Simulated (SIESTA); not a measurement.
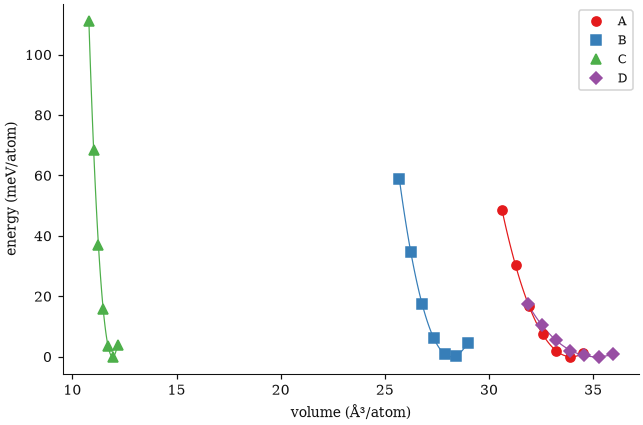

The plot gives the computed energy against volume, with one curve for each compound, for BaS, HfN, LaP and NaI (all in space group Fm-3m (No. 225)). The labels are replaced by letters.

How it was computed, with SIESTA 5.4.2: DFT in numerical atomic orbitals with pseudopotentials, no spin polarisation; energies at scaled volumes of the given cell, shape and fractions fixed, counted from the fit's minimum, third-order Birch-Murnaghan fit. Level: PBE.

occupations Fermi–Dirac; smearing width 0.05 eV; potentials PseudoDojo 0.4 standard, converted to PSML.

**Which letter stands for which compound?**

A: BaS; B: LaP; C: HfN; D: NaI.

Keep in mind: mulliken charges of long orbitals (BaS, LaP, NaI); short basis over semicore shells (HfN).

Run times: 4 timed runs behind this (PBE equation of state; inputs of 2 atoms) took 2 to 9.7 min of wall time each, on one thread of Arm Neoverse V1 or Arm Neoverse V2. The hosts were shared with other jobs, which can slow a run.
